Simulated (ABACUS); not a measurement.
Single-point calculation at one volume of an equation of state of AlP (part 2 of 2)

The same run, continued: AlP (2 atoms in the cell); Kohn-Sham DFT of a periodic cell, PBEsol, PseudoDojo NC SR 0.4.1 PBEsol standard, no spin polarisation (ABACUS 3.10.1); cutoff 598.65 eV, 8×8×8 k-mesh, fermi-dirac of 0.05 eV. The structure derives from an entry of the Crystallography Open Database. It belongs to a series of runs on one base structure; here: volume scaled by 0.96.

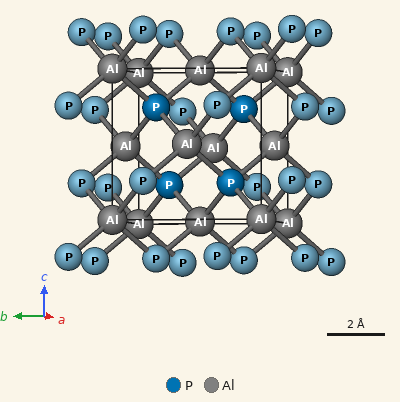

Figure 1. The input geometry (ball-and-stick view of the cell 4 times as large as that of the calculation, set on its symmetry axes, seen at an oblique angle; neighbours outside the cell are drawn fainter). An atom can appear more than once, as a periodic image.

What the program printed, continued
```
----------------------------------------------------------
     Energy           Rydberg                 eV
----------------------------------------------------------
 E_KohnSham     -18.5490586626       -252.3728903471
 E_Harris       -18.1065631767       -246.3524303995
 E_Fermi        0.4133409738         5.6237924599
----------------------------------------------------------

 PW ALGORITHM --------------- ION=   1  ELEC=   2--------------------------------

 Density error is 0.00421278391594
                          Error Threshold = 0.00113427984359
----------------------------------------------------------
     Energy           Rydberg                 eV
----------------------------------------------------------
 E_KohnSham     -18.5640157593       -252.5763920876
 E_Harris       -18.5732652277       -252.7022375620
 E_Fermi        0.4463207253         6.0725049997
----------------------------------------------------------

 PW ALGORITHM --------------- ION=   1  ELEC=   3--------------------------------

 Density error is 0.000382017587564
                          Error Threshold = 5.26597989493e-05
----------------------------------------------------------
     Energy           Rydberg                 eV
----------------------------------------------------------
 E_KohnSham     -18.5645149878       -252.5831844403
 E_Harris       -18.5447921321       -252.3148412217
 E_Fermi        0.4463719499         6.0732019454
----------------------------------------------------------

 PW ALGORITHM --------------- ION=   1  ELEC=   4--------------------------------

 Density error is 5.63188753888e-06
                          Error Threshold = 4.77521984455e-06
----------------------------------------------------------
     Energy           Rydberg                 eV
----------------------------------------------------------
 E_KohnSham     -18.5645399939       -252.5835246661
 E_Harris       -18.5619811928       -252.5487103906
 E_Fermi        0.4484918268         6.1020443506
----------------------------------------------------------

 PW ALGORITHM --------------- ION=   1  ELEC=   5--------------------------------

 Density error is 1.27601305274e-06
                          Error Threshold = 7.0398594236e-08
----------------------------------------------------------
     Energy           Rydberg                 eV
----------------------------------------------------------
 E_KohnSham     -18.5645430047       -252.5835656293
 E_Harris       -18.5657872527       -252.6004944922
 E_Fermi        0.4487988976         6.1062222635
----------------------------------------------------------

 PW ALGORITHM --------------- ION=   1  ELEC=   6--------------------------------

 Density error is 4.08517949803e-08
                          Error Threshold = 1.59501631593e-08
----------------------------------------------------------
     Energy           Rydberg                 eV
----------------------------------------------------------
 E_KohnSham     -18.5645431539       -252.5835676598
 E_Harris       -18.5647415035       -252.5862663445
 E_Fermi        0.4487659850         6.1057744653
----------------------------------------------------------

 PW ALGORITHM --------------- ION=   1  ELEC=   7--------------------------------

 Density error is 1.19277361807e-09
                          Error Threshold = 5.10647437254e-10
----------------------------------------------------------
     Energy           Rydberg                 eV
----------------------------------------------------------
 E_KohnSham     -18.5645431707       -252.5835678887
 E_KS(sigma->0) -18.5645431696       -252.5835678731
 E_Harris       -18.5644896031       -252.5828390644
 E_band         0.4961161392         6.7500063627
 E_one_elec     3.6919057428         50.2309545807
 E_Hartree      1.7553529199         23.8828017112
 E_xc           -6.3037641329        -85.7671110551
 E_Ewald        -17.7080376982       -240.9302130944
 E_entropy(-TS) -0.0000000023        -0.0000000312
 E_descf        0.0000000000         0.0000000000
 E_exx          0.0000000000         0.0000000000
 E_Fermi        0.4487608163         6.1057041409
----------------------------------------------------------

 charge density convergence is achieved
 final etot is -252.58356789 eV
 EFERMI = 6.1057041409 eV

 STATE ENERGY(eV) AND OCCUPATIONS    NSPIN == 1
 1/8 kpoint (Cartesian) = 0.0000 0.0000 0.0000 (1291 pws)
       1       -6.37673     0.00390625
       2        5.42523     0.00390625
       3        5.42523     0.00390625
       4        5.42523     0.00390625
       5        8.98422    3.88437e-28
       6        9.98528    7.83715e-37
       7        9.98528    7.83715e-37
       8        9.98528    7.83715e-37

 2/8 kpoint (Cartesian) = 0.023246 0.023246 0.023246 (1297 pws)
       1       -6.19419      0.0312500
       2        4.16421      0.0312500
       3        5.26864      0.0312500
       4        5.26864      0.0312500
       5        9.28670    7.32925e-30
       6        10.2821    1.65710e-38
       7        10.2821    1.65710e-38
       8        10.6385    1.32950e-41

 3/8 kpoint (Cartesian) = 0.046491 0.046491 0.046491 (1305 pws)
       1       -5.67781      0.0312500
       2        2.12923      0.0312500
       3        4.96077      0.0312500
       4        4.96077      0.0312500
       5        8.83678    5.92989e-26
       6        10.5727    4.95093e-41
       7        10.5727    4.95093e-41
       8        12.5444    3.70615e-58

 4/8 kpoint (Cartesian) = 0.069737 0.069737 0.069737 (1293 pws)
       1       -4.97379      0.0312500
       2       0.396292      0.0312500
       3        4.71704      0.0312500
       4        4.71704      0.0312500
       5        8.45075    1.33661e-22
       6        10.3334    5.93384e-39
       7        10.3334    5.93384e-39
       8        13.6052    2.26639e-67

 5/8 kpoint (Cartesian) = 0.092983 0.092983 0.092983 (1308 pws)
       1       -4.56506      0.0156250
       2      -0.368413      0.0156250
       3        4.62914      0.0156250
       4        4.62914      0.0156250
       5        8.31387    1.03258e-21
       6        10.1727    7.38148e-38
       7        10.1727    7.38148e-38
       8        13.6267    7.36650e-68

 6/8 kpoint (Cartesian) = 0.0000 0.0000 0.046491 (1307 pws)
       1       -6.13300      0.0234375
       2        4.30872      0.0234375
       3        4.91929      0.0234375
       4        4.91929      0.0234375
       5        9.34057    1.87171e-30
       6        10.0671    9.14774e-37
       7        10.8145    2.95014e-43
       8        10.8145    2.95014e-43

[... levels at 2 further k points ...]

------------------------------------------------------------------------------------------
 TOTAL-FORCE (eV/Angstrom)
------------------------------------------------------------------------------------------
                        P1         0.0000000000         0.0000000000         0.0000000000
                       Al1         0.0000000000         0.0000000000         0.0000000000
------------------------------------------------------------------------------------------

----------------------------------------------------------------
 TOTAL-STRESS (KBAR)
----------------------------------------------------------------
        48.7945944006        -0.0000000000         0.0000000000
         0.0000000000        48.7945944006        -0.0000000000
         0.0000000000        -0.0000000000        48.7945944006
----------------------------------------------------------------
 TOTAL-PRESSURE: 48.794594 KBAR

 --------------------------------------------
 !FINAL_ETOT_IS -252.5835678886776918 eV
 --------------------------------------------
```

Standard output
```
ABACUS v3.10.1

               Atomic-orbital Based Ab-initio Computation at UStc

 UNIFORM GRID DIM        : 32 * 32 * 32
 UNIFORM GRID DIM(BIG)   : 32 * 32 * 32
 ---------------------------------------------------------
 Self-consistent calculations for electrons
 ---------------------------------------------------------
 SPIN    KPOINTS         PROCESSORS  THREADS
 1       29              4           4
 ---------------------------------------------------------
 Use plane wave basis
 ---------------------------------------------------------
 ELEMENT NATOM       XC
 P       1
 Al      1
 ---------------------------------------------------------
 Initial plane wave basis and FFT box
 ---------------------------------------------------------
 -------------------------------------------
 SELF-CONSISTENT :
 -------------------------------------------
 START CHARGE      : atomic
 ITER       ETOT/eV          EDIFF/eV         DRHO
 DA1     -2.52372890e+02   0.00000000e+00   9.0742e-02
 DA2     -2.52576392e+02  -2.03501741e-01   4.2128e-03
 DA3     -2.52583184e+02  -6.79235268e-03   3.8202e-04
 DA4     -2.52583525e+02  -3.40225757e-04   5.6319e-06
 DA5     -2.52583566e+02  -4.09632347e-05   1.2760e-06
 DA6     -2.52583568e+02  -2.03047263e-06   4.0852e-08
 DA7     -2.52583568e+02  -2.28913864e-07   1.1928e-09
----------------------------------------------------------------
 TOTAL-STRESS (KBAR)
----------------------------------------------------------------
        48.7945944006        -0.0000000000         0.0000000000
         0.0000000000        48.7945944006        -0.0000000000
         0.0000000000        -0.0000000000        48.7945944006
----------------------------------------------------------------
 TOTAL-PRESSURE: 48.794594 KBAR
```

This output came from the following input.

The input
```
INPUT_PARAMETERS
suffix              AlP
calculation         scf
basis_type          pw
pseudo_dir          ./
symmetry            1
dft_functional      pbesol
ecutwfc             44
pseudo_rcut         7
nspin               1
nbands              8
ks_solver           dav
smearing_method     fd
smearing_sigma      0.00367493
scf_thr             1e-08
scf_nmax            100
mixing_type         broyden
mixing_beta         0.7
cal_force           1
cal_stress          1
kpar                4
```

File STRU
```
ATOMIC_SPECIES
P 30.9738 P.upf
Al 26.9815 Al.upf

LATTICE_CONSTANT
1.8897261246

LATTICE_VECTORS
0.0000000000 2.6886644034 2.6886644034
2.6886644034 0.0000000000 2.6886644034
2.6886644034 2.6886644034 0.0000000000

ATOMIC_POSITIONS
Direct

P
0.0
1
0.7500000000 0.7500000000 0.7500000000 1 1 1

Al
0.0
1
0.0000000000 0.0000000000 0.0000000000 1 1 1
```

File KPT
```
K_POINTS
0
Gamma
8 8 8 0 0 0
```

Launch command:
```bash
OMP_NUM_THREADS=1 mpirun -np 4 abacus > log
```

Results in brief

| quantity | value |
| --- | --- |
| outcome | converged |
| space group (tolerance 0.01 Å) | F-43m (216) |
| electrons treated | 8 |
| free energy | −252.5836 eV |
| Fermi energy | 6.106 eV |
| gap on the k-point mesh | 1.34 eV |
| pressure | 4.88 GPa |
| largest force (length of the vector) | under 0.001 eV/Å |
| hardware | 4 threads of AMD EPYC (Zen 3), 32 GiB of memory available, shared host |
